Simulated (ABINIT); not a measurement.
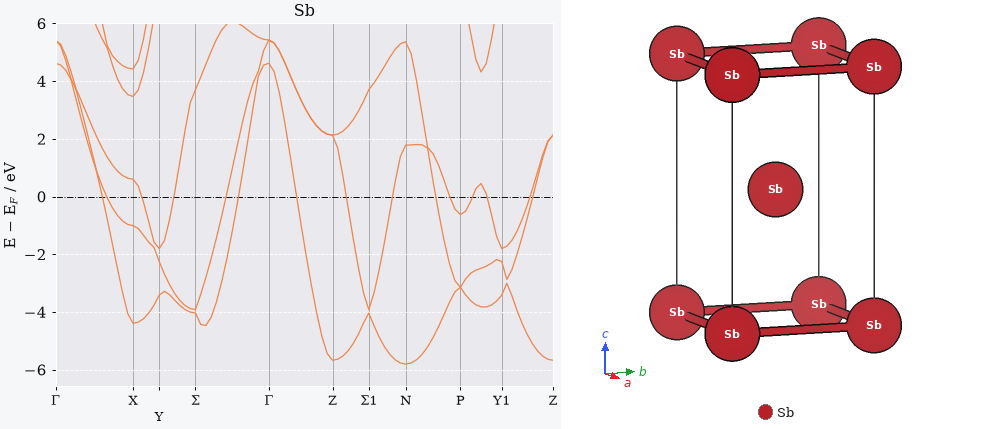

Band structure, beside the structure. Energies are counted from the Fermi level. The path runs straight from each named point to the next.

The ABINIT input:

```
ndtset 2

pp_dirpath "./"
pseudos "Sb.upf"

acell 3*1.0
rprim
    -2.9792291705     2.9792291705     5.1248209020
     2.9792291705    -2.9792291705     5.1248209020
     2.9792291705     2.9792291705    -5.1248209020
ntypat 1
znucl 51
natom 1
typat 1
xred
     0.0000000000     0.0000000000     0.0000000000

ecut 40.0

ixc -116133

occopt 3
tsmear 0.00183747

nstep 100

iomode 3
prtwf 0
prteig 0
prtebands 0
enunit 1
prtden1 1
prtvha1 1
prtvclmb1 1
prtpot1 1
prtelf1 1

kptopt1 1
ngkpt1 12 12 12
nshiftk1 1
shiftk1 0.0 0.0 0.0
nband1 12
tolvrs1 1.0e-10

iscf2 -2
getden2 1
nband2 18
nbdbuf2 4
tolwfr2 1.0e-11
kptopt2 -10
ndivsm2 5
prteig2 1
prtvol2 -3
kptbounds2
     0.0000000000     0.0000000000     0.0000000000
     0.0000000000     0.0000000000     0.5000000000
    -0.1689742169     0.1689742169     0.5000000000
    -0.3344871084     0.3344871084     0.3344871084
     0.0000000000     0.0000000000     0.0000000000
     0.5000000000     0.5000000000    -0.5000000000
     0.3344871084     0.6655128916    -0.3344871084
     0.0000000000     0.5000000000     0.0000000000
     0.2500000000     0.2500000000     0.2500000000
     0.5000000000     0.5000000000    -0.1689742169
     0.5000000000     0.5000000000    -0.5000000000
```

System: Sb, space group I4/mmm (No. 139), 1 atom in the primitive cell.

ABINIT 10.8.3 (patched build); PBEsol, PseudoDojo NC SR PBEsol v0.4.1 standard, no spin polarisation, no spin-orbit coupling, 12×12×12 k mesh, 1088 eV cutoff, Fermi-Dirac smearing of 0.05 eV.

Q: Is there a gap at the Fermi level?

A: A metal: 3 bands cross the Fermi level along this path.

Q: Which levels at Σ1 lie nearest to the Fermi level?

A: At Σ1 the nearest levels lie 3.92 eV below and 3.70 eV above the Fermi level.

Q: On which lines of the path do bands cross the Fermi level?

A: Bands cross the Fermi level on every line of the path.

Spin-orbit coupling is left out, which matters for Sb. This isn't the form of Sb at room conditions, which is rhombohedral. Bands are joined in order of energy, so crossings between the computed points show as kinks or gaps. In reduced coordinates of the cell that was run, X is (0, 0, 0.5), Y is (−0.169, 0.169, 0.5), Σ is (−0.334, 0.334, 0.334), Z is (0.5, 0.5, −0.5), Σ1 is (0.334, 0.666, −0.334), N is (0, 0.5, 0), P is (0.25, 0.25, 0.25) and Y1 is (0.5, 0.5, −0.169).

The PBEsol band structure behind this needed 3.7 min of wall time on one thread of Intel Xeon Platinum 8259CL (Skylake/Cascade Lake). The command was `abinit run.abi > log 2>&1`. The host was shared with other jobs, which can slow a run.
